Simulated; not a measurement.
**A Fermi-surface study of Ti₆O in space group P-31c**

Input

```yaml
crystal:
  lattice:
    - [5.14, 0.0, 0.0]
    - [-2.57, 4.45137058, 0.0]
    - [0.0, 0.0, 9.48]
  atoms:
    - { symbol: Ti, position: [0.66673333, 0.99996667, 0.125] }
    - { symbol: Ti, position: [3.333e-05, 0.66676667, 0.125] }
    - { symbol: Ti, position: [0.33323333, 0.33326667, 0.125] }
    - { symbol: Ti, position: [0.99996667, 0.66673333, 0.625] }
    - { symbol: Ti, position: [0.66676667, 3.333e-05, 0.625] }
    - { symbol: Ti, position: [0.33326667, 0.33323333, 0.625] }
    - { symbol: Ti, position: [0.33326667, 3.333e-05, 0.875] }
    - { symbol: Ti, position: [0.99996667, 0.33323333, 0.875] }
    - { symbol: Ti, position: [0.66676667, 0.66673333, 0.875] }
    - { symbol: Ti, position: [3.333e-05, 0.33326667, 0.375] }
    - { symbol: Ti, position: [0.33323333, 0.99996667, 0.375] }
    - { symbol: Ti, position: [0.66673333, 0.66676667, 0.375] }
    - { symbol: O, position: [0.33333333, 0.66666667, 0.75] }
    - { symbol: O, position: [0.66666667, 0.33333333, 0.25] }
basis:
  ecutwfc: 420
kpoints:
  mp_grid: { grid: [12, 12, 4] }
hamiltonian:
  xc: pbe
  pseudopotentials: { kind: paw }
scf:
  occupations: { method: gaussian, width: 0.05 }
output:
  forces: true
  eigenvalues: true
  eigenstates:
    nscf_kmesh: { grid: [24, 24, 12] }
    top_band: c6
    de_dk: true
    localisation: true
  stress: true
checkpoint:
  write: ck
  compress: false
  write_wavefunctions: false
  write_every: 100000
```

Command:

```sh
dft run input.yaml --threads 4 --pin off --max-ram 9216MiB --backend cpu --events-out ev --progress --plain --runs-dir out
```

These are results of DFT PBE, scalar-relativistic, plane waves, PAW; levels and slopes on a dense k mesh at the converged density, not measurements. No spin polarisation. Mesh 24×24×12, interpolated with the band slopes. Unrelaxed database geometry (largest force 0.6 eV/Å).

### 1. The sheets

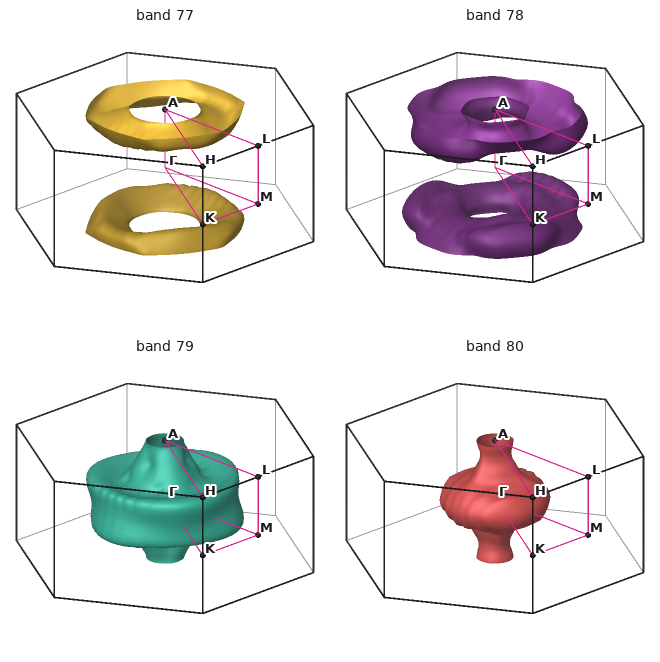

Computed Fermi surface of this crystal. Each panel holds one band. The brighter face of a sheet looks towards empty states.

**Summarise the topology of this Fermi surface.**

Four bands cross the Fermi level; this is a three-dimensional metal.

Band 77: one hole pocket in a ring or shell around A (4.9 % of the zone).
Band 78: one hole pocket in a ring or shell around A (13 % of the zone).
Band 79: one open electron tube parallel to Γ–A.
Band 80: one hole pocket centred at Γ (1.5 % of the zone) and one open electron tube parallel to Γ–A.
The shape of the surface of band 80 changes its kind within 0.04 eV of this level, so small parts may appear, vanish, join or separate.

**What does the calculation give for N(E_F) and the Drude plasma frequency?**

The density of states at the Fermi level is 10 states/eV per primitive cell. The intraband plasma frequencies along the cartesian axes x, y and z of the cell as given are 1.6, 1.6 and 2.2 eV.

### 2. Weight on the atoms

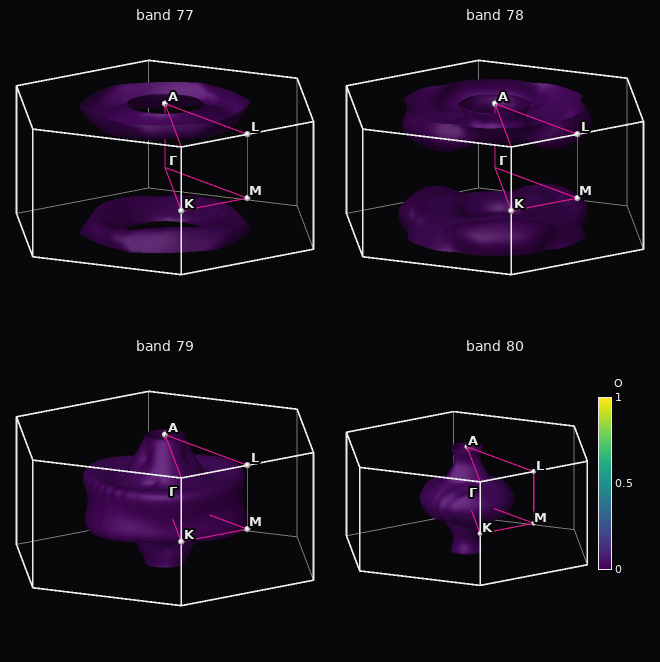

Fermi surface of this crystal, coloured by the weight of the states on O (Voronoi cells).

**On which elements do the states at the Fermi level lie?**

Band 77: almost wholly on Ti; O holds 2 %. Band 78: almost wholly on Ti; O holds 2 %. Band 79: almost wholly on Ti; O holds 2 %. Band 80: almost wholly on Ti; O holds 3 %.

### 3. Cuts and bands

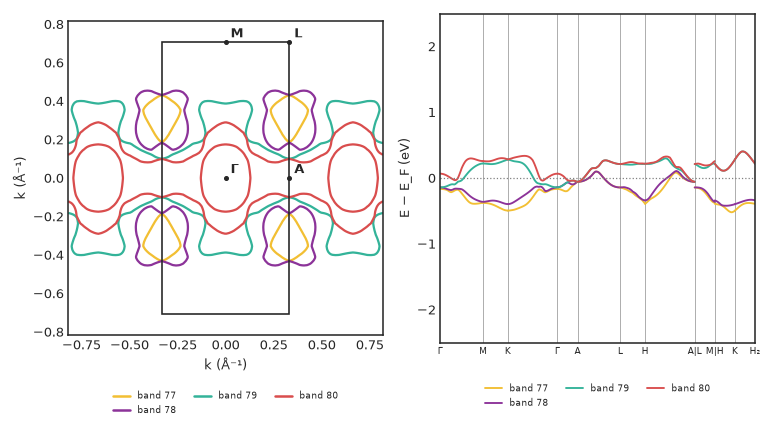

This crystal: cut through the Fermi surface in the plane through Γ, A and M, and the bands that cross the Fermi level.

**Give each band's level at the labelled points, in eV from the Fermi level.**

| band | Γ | A | K | H | M | L |
| --- | --- | --- | --- | --- | --- | --- |
| band 77 | −0.17 | −0.06 | −0.49 | −0.39 | −0.38 | −0.14 |
| band 78 | −0.14 | −0.06 | −0.40 | −0.34 | −0.36 | −0.14 |
| band 79 | −0.14 | −0.06 | +0.28 | +0.22 | +0.22 | +0.21 |
| band 80 | +0.07 | −0.06 | +0.28 | +0.22 | +0.26 | +0.21 |

Negative values are filled states.

### 4. Speeds

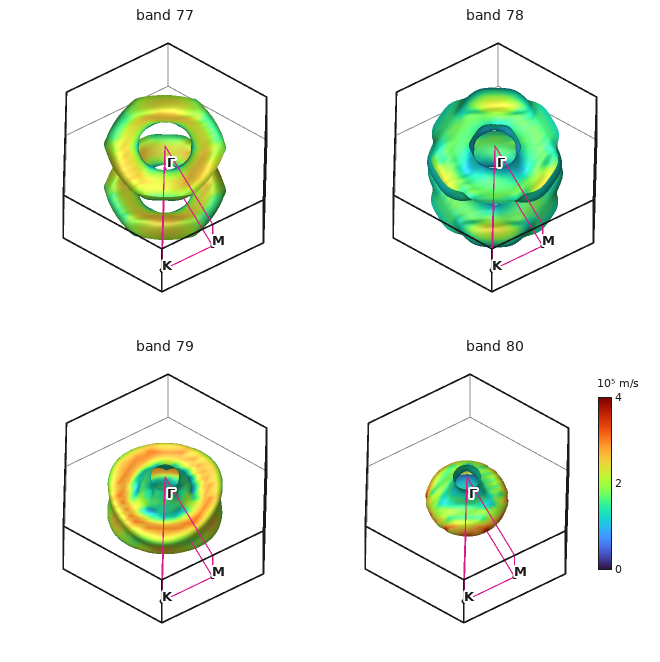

Fermi surface of this crystal, coloured by the Fermi speed.

**How fast are the electrons on each sheet?**

Band 77: 1.5 to 2.6 × 10⁵ m/s over most of the sheet, 2.0 × 10⁵ m/s on average over states. Band 78: 1.1 to 2.3 × 10⁵ m/s over most of the sheet, 1.5 × 10⁵ m/s on average over states. Band 79: 1.3 to 2.9 × 10⁵ m/s over most of the sheet, 2.0 × 10⁵ m/s on average over states. Band 80: 0.77 to 3.0 × 10⁵ m/s over most of the sheet, 1.5 × 10⁵ m/s on average over states.

**Which of these bands adds most to the density of states at the Fermi level?**

Band 78, with 3.8 of 10 states/eV per cell.

No Hubbard term was used and no spin, so a compound that is really a magnetic or Mott insulator can come out metallic. A magnetic state wasn't tried and may lie lower. Necks and pockets thinner than about two mesh steps aren't resolved, so separate pockets may in truth be joined.

The run (self-consistency and the dense mesh) took 6.2 min on 4 threads of Arm Neoverse N1, on a shared host, peak memory 4.8 GiB.
